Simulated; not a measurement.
# Two runs on Cu

System: Cu (2 atoms in the cell).
Method of run A: DFT r2SCAN, scalar-relativistic, plane waves, PAW, no spin polarisation.

The structure derives from a Materials Project entry. Text and figures count atoms from 1; the logs count them from 0 in places.

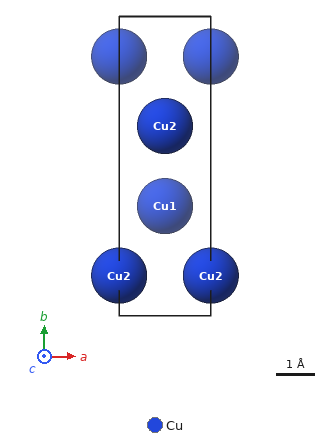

**Figure 1.** The structure (spheres-only view of the cell 2 times as large as that of the calculation, set on its symmetry axes, along the c axis; atoms are numbered from 1 in the order of the input).

### Input, run A
```yaml
crystal:
  lattice:
    - [1.21846369, -3.9763780104, 0.0]
    - [1.21846369, 3.9763780104, 0.0]
    - [0.0, 0.0, 2.4754955235]
  atoms:
    - { symbol: Cu, position: [0.13386665, 0.86613335, 0.25] }
    - { symbol: Cu, position: [0.86613335, 0.13386665, 0.75] }
basis:
  ecutwfc: 500
kpoints:
  mp_grid: { grid: [22, 22, 22] }
hamiltonian:
  xc: r2scan
scf:
  occupations: { method: gaussian, width: 0.15 }
output:
  forces: true
  stress: true
  eigenvalues: true
  write_density: true
  write_potential: true
  elf: true
  volumetric_format: npy
```

Command:
```bash
dft run input.yaml --threads 1 --pin off --max-ram 2560MiB --backend cpu --events-out ev --progress --plain --runs-dir out
```

Hardware: 1 thread of Intel Xeon @ 2.50GHz (Skylake/Cascade Lake), 189 GiB of memory available, shared host.

### Output, shortened to warnings, some set-up lines, iterations and results (run A)
```
Basis set: ecut = 500 eV, 607 PW (Γ), exchange–correlation on 128×128×80 points (64 copies of the dense FFT grid, shifted against one another)
Symmetry: 8 space group operations
k-points: 1596 of 10648
Initial density: superposition of atomic densities (neutral atoms: chi_scale 0, normalization atom), corrected by the library's trained network
[...]
SCF iter   1: F=—  HF=-13262.204613 eV  |F-HF|=—  |Δ(HF+E_count)|=         —  Δρ=4.00e-2  dr2=2.13e-1  dr2_τ=1.76e-3  ethr=1.77e-3  ⟨swp⟩=4.9  Hψ=133598  notcnv=0
SCF iter   2: F=—  HF=-13262.183313 eV  |F-HF|=—  |Δ(HF+E_count)|=   2.13e-2  Δρ=1.12e-2  dr2=1.07e-2  dr2_τ=2.43e-3  ethr=5.61e-4  ⟨swp⟩=2.0  Hψ=71968  notcnv=0  defer=250
SCF iter   3: F=—  HF=-13262.170019 eV  |F-HF|=—  |Δ(HF+E_count)|=   1.33e-2  Δρ=6.26e-3  dr2=6.51e-3  dr2_τ=5.19e-5  ethr=2.82e-5  ⟨swp⟩=2.0  Hψ=72813  notcnv=0  defer=250
SCF iter   4: F=—  HF=-13262.168233 eV  |F-HF|=—  |Δ(HF+E_count)|=   1.79e-3  Δρ=8.75e-4  dr2=1.81e-4  dr2_τ=9.25e-6  ethr=1.71e-5  ⟨swp⟩=1.9  Hψ=48794  notcnv=0  defer=250
SCF iter   5: F=—  HF=-13262.168258 eV  |F-HF|=—  |Δ(HF+E_count)|=   2.57e-5  Δρ=9.00e-4  dr2=8.43e-5  dr2_τ=6.55e-7  ethr=4.77e-7  ⟨swp⟩=2.0  Hψ=54086  notcnv=0  defer=250
SCF iter   6: F=—  HF=-13262.168310 eV  |F-HF|=—  |Δ(HF+E_count)|=   5.18e-5  Δρ=1.15e-4  dr2=1.29e-6  dr2_τ=4.17e-8  ethr=2.22e-7  ⟨swp⟩=2.0  Hψ=53392  notcnv=0  defer=250
SCF iter   7: F=-13262.168312 eV  HF=-13262.168312 eV  |F-HF|=1.13e-7  |Δ(HF+E_count)|=   2.19e-6  Δρ=2.00e-5  dr2=5.21e-8  dr2_τ=1.79e-9  ethr=2.63e-10  ⟨swp⟩=6.6  Hψ=255749 …
SCF 1 converged in 7 iterations: F = -13262.168312 eV  dr2 = 5.21e-8
SCF converged after 7 iterations
Free energy (F): -13262.168312 eV
Harris-Foulkes:  -13262.168312 eV  (|F-HF|=1.13e-7)
Internal energy: -13262.162188 eV  (E = F + TS)
E sigma→0 (E₀):  -13262.165250 eV
Entropy (-TS):   -0.006124 eV (-3.062 meV/atom)
Fermi energy:    16.230872 eV
--- Per-component energies (eV) ---
  E_band       = -784.962086
  E_kinetic    = 600.138438
  E_local      = -8286.242735  (includes V_loc(G=0)·N_el)
  E_nonlocal   = 792.291264
  E_hartree    = 3662.431619
  E_xc         = -167.322078
  E_vxc        = -248.945204  (∫ρ·V_xc dr)
  E_paw        = -3357.734756  (= ΣΔE_a)
  E_vpaw       = -985.012794  (= ΣTr[D̂ρ^β])
  E_aug_tail   = 0.000305  (compensation charges beyond the density's cutoff)
  E_vtau       = 17.948820  (kinetic-family band-sum trace: ∫τ·v_τ [+ j·A + Jᵃ·Aᵃ] dr)
  E_ewald      = -6505.122028
  E_core_change = -0.602216  (= ΣΔE_core)
  E_smearing   = -0.006124  (= −TS)
  E_closure    = 0.000000  (closes the sum)
  Σ components = -13262.168312   (vs F -13262.168312, Δ=0.00e0)
--- Forces (eV/Å), atoms counted from 1 ---
  atom   1  Cu     0.00000000     0.00558475    -0.00000000
  atom   2  Cu     0.00000000    -0.00558475     0.00000000
  max |Σ_I F_I| component: 0.00e0 eV/Å
--- Stress (GPa, compression-positive) ---
        0.269277       0.000000       0.000000
        0.000000       0.097128       0.000000
        0.000000       0.000000       0.371589
  P = ⅓ Tr σ = 0.2460 GPa (2.460 kbar)
```

For run B the input was changed thus:
```diff
-  mp_grid: { grid: [22, 22, 22] }
+  mp_grid: { grid: [20, 20, 20] }
```

Predict how the results change.

The free energy of run B is 0.17 meV per atom higher, which measures how much it depends on this numerical setting. The number of SCF iterations is the same. The irreducible k-points go from 1596 to 1221.

### Output, shortened to warnings, some set-up lines, iterations and results (run B)
```
Basis set: ecut = 500 eV, 607 PW (Γ), exchange–correlation on 128×128×80 points (64 copies of the dense FFT grid, shifted against one another)
Symmetry: 8 space group operations
k-points: 1221 of 8000
Initial density: superposition of atomic densities (neutral atoms: chi_scale 0, normalization atom), corrected by the library's trained network
[...]
SCF iter   1: F=—  HF=-13262.204106 eV  |F-HF|=—  |Δ(HF+E_count)|=         —  Δρ=3.99e-2  dr2=2.13e-1  dr2_τ=1.76e-3  ethr=1.77e-3  ⟨swp⟩=4.9  Hψ=102156  notcnv=0
SCF iter   2: F=—  HF=-13262.182958 eV  |F-HF|=—  |Δ(HF+E_count)|=   2.11e-2  Δρ=1.13e-2  dr2=1.08e-2  dr2_τ=2.42e-3  ethr=5.60e-4  ⟨swp⟩=2.0  Hψ=55065  notcnv=0  defer=187
SCF iter   3: F=—  HF=-13262.169670 eV  |F-HF|=—  |Δ(HF+E_count)|=   1.33e-2  Δρ=6.25e-3  dr2=6.48e-3  dr2_τ=5.18e-5  ethr=2.84e-5  ⟨swp⟩=2.0  Hψ=55709  notcnv=0  defer=187
SCF iter   4: F=—  HF=-13262.167894 eV  |F-HF|=—  |Δ(HF+E_count)|=   1.78e-3  Δρ=8.75e-4  dr2=1.81e-4  dr2_τ=9.22e-6  ethr=1.71e-5  ⟨swp⟩=1.8  Hψ=37227  notcnv=0  defer=187
SCF iter   5: F=—  HF=-13262.167919 eV  |F-HF|=—  |Δ(HF+E_count)|=   2.52e-5  Δρ=8.99e-4  dr2=8.42e-5  dr2_τ=6.54e-7  ethr=4.77e-7  ⟨swp⟩=2.0  Hψ=41357  notcnv=0  defer=187
SCF iter   6: F=—  HF=-13262.167972 eV  |F-HF|=—  |Δ(HF+E_count)|=   5.27e-5  Δρ=1.16e-4  dr2=1.31e-6  dr2_τ=4.20e-8  ethr=2.22e-7  ⟨swp⟩=2.0  Hψ=40843  notcnv=0  defer=187
SCF iter   7: F=-13262.167974 eV  HF=-13262.167974 eV  |F-HF|=1.13e-7  |Δ(HF+E_count)|=   2.19e-6  Δρ=2.01e-5  dr2=5.27e-8  dr2_τ=1.81e-9  ethr=2.63e-10  ⟨swp⟩=6.6  Hψ=195628 …
SCF 1 converged in 7 iterations: F = -13262.167974 eV  dr2 = 5.27e-8
SCF converged after 7 iterations
Free energy (F): -13262.167974 eV
Harris-Foulkes:  -13262.167974 eV  (|F-HF|=1.13e-7)
Internal energy: -13262.161527 eV  (E = F + TS)
E sigma→0 (E₀):  -13262.164750 eV
Entropy (-TS):   -0.006447 eV (-3.224 meV/atom)
Fermi energy:    16.231704 eV
--- Per-component energies (eV) ---
  E_band       = -784.990363
  E_kinetic    = 600.134743
  E_local      = -8286.188851  (includes V_loc(G=0)·N_el)
  E_nonlocal   = 792.268601
  E_hartree    = 3662.386366
  E_xc         = -167.323872
  E_vxc        = -248.948087  (∫ρ·V_xc dr)
  E_paw        = -3357.714575  (= ΣΔE_a)
  E_vpaw       = -984.975227  (= ΣTr[D̂ρ^β])
  E_aug_tail   = 0.000305  (compensation charges beyond the density's cutoff)
  E_vtau       = 17.949159  (kinetic-family band-sum trace: ∫τ·v_τ [+ j·A + Jᵃ·Aᵃ] dr)
  E_ewald      = -6505.122028
  E_core_change = -0.602216  (= ΣΔE_core)
  E_smearing   = -0.006447  (= −TS)
  E_closure    = 0.000000  (closes the sum)
  Σ components = -13262.167974   (vs F -13262.167974, Δ=0.00e0)
--- Forces (eV/Å), atoms counted from 1 ---
  atom   1  Cu     0.00000000     0.00523771     0.00000000
  atom   2  Cu     0.00000000    -0.00523771     0.00000000
  max |Σ_I F_I| component: 0.00e0 eV/Å
--- Stress (GPa, compression-positive) ---
        0.263075       0.000000       0.000000
        0.000000       0.021878       0.000000
        0.000000       0.000000       0.437860
  P = ⅓ Tr σ = 0.2409 GPa (2.409 kbar)
```

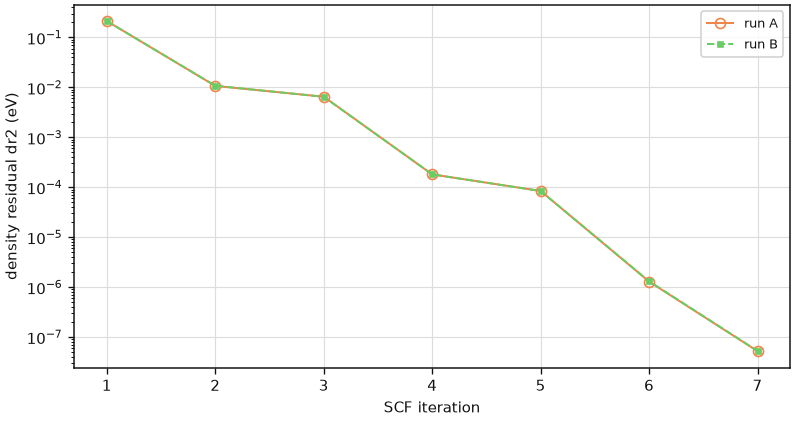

**Figure 2.** Convergence of the two runs: density residual dr2 against the SCF iteration. Run A takes 7 iterations in all, and run B takes 7.

### The two runs side by side

```tsv
quantity	run A	run B
outcome	converged	converged
free energy per atom (eV)	−6631.0842	−6631.0840
energy per atom, smearing taken to zero (eV)	−6631.0826	−6631.0824
gap on the mesh (eV)	0.00	0.00
pressure (GPa)	0.25	0.24
largest force (eV/Å)	0.006	0.005
SCF iterations	7	7
irreducible k-points	1596	1221
plane waves at Γ	607	607
wall time (shared host)	4.3 min	3.3 min
```
